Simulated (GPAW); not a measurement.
System: Bi₂TeSe₂, space group R-3m (No. 166).

The given structure:
```cif
data_structure
_symmetry_space_group_name_H-M 'P 1'
_symmetry_Int_Tables_number 1
_cell_length_a 10.0081
_cell_length_b 10.0081
_cell_length_c 10.0081
_cell_angle_alpha 24.125
_cell_angle_beta 24.125
_cell_angle_gamma 24.125
_cell_volume 147.17
loop_
_atom_site_label
_atom_site_type_symbol
_atom_site_fract_x
_atom_site_fract_y
_atom_site_fract_z
_atom_site_occupancy
Bi1 Bi 0.60194 0.60194 0.60194 1
Bi2 Bi 0.39806 0.39806 0.39806 1
Te1 Te 0.00000 0.00000 0.00000 1
Se1 Se 0.78840 0.78840 0.78840 1
Se2 Se 0.21160 0.21160 0.21160 1
```

Calculation (GPAW 26.7.0): PAW DFT in plane waves, on a grid or in atomic orbitals, no spin polarisation; energies at scaled volumes of the given cell, shape and fractions fixed, counted from the fit's minimum, third-order Birch-Murnaghan fit. Level: LDA.

k mesh 5×5×5; occupations Fermi–Dirac; smearing width 0.05 eV; potentials GPAW PAW data sets (gpaw data 1.2.1); wave cutoff 600 eV; program settings basis pw.

What does the calculation give for the energy and pressure against volume? The volume takes the values 27.67, 28.26, 28.85, 29.43, 30.02, 30.61, 31.20 Å³/atom.

A third-order Birch–Murnaghan fit gives V0 = 29.52 Å³/atom, B0 = 62.8 GPa and B′ = 4.5. The energy is 25.59 meV/atom at volume 27.67 Å³/atom and 16.95 meV/atom at 31.20 Å³/atom; the lowest computed point is at volume 29.43 Å³/atom (0.05 meV/atom). The pressure falls from 4.68 GPa at volume 27.67 Å³/atom to −3.09 GPa at 31.20 Å³/atom, and changes sign near 29.51 Å³/atom.

```tsv
volume (Å³/atom)	energy (meV/atom)	pressure (GPa)
27.67	25.59	4.68
28.26	11.45	3.00
28.85	3.13	1.50
29.43	0.05	0.16
30.02	1.64	-1.05
30.61	7.42	-2.13
31.20	16.95	-3.09
```

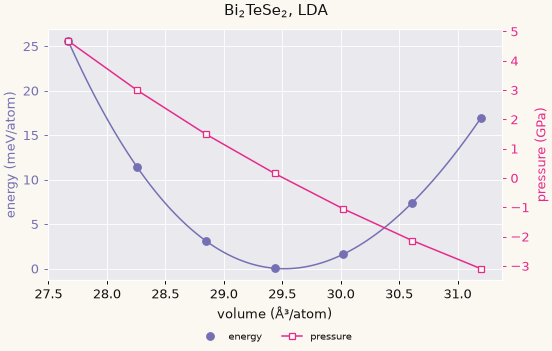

Caveats: spin-orbit coupling left out, heavy elements; the atomic fractions, and in a volume scan the shape, are frozen while scaling, which makes layered, chain and framework solids too stiff.

Cost: the LDA equation of state behind this (5 atoms in its input) needed 7.6 min on 4 MPI ranks of Arm Neoverse V2. The host was shared with other jobs.
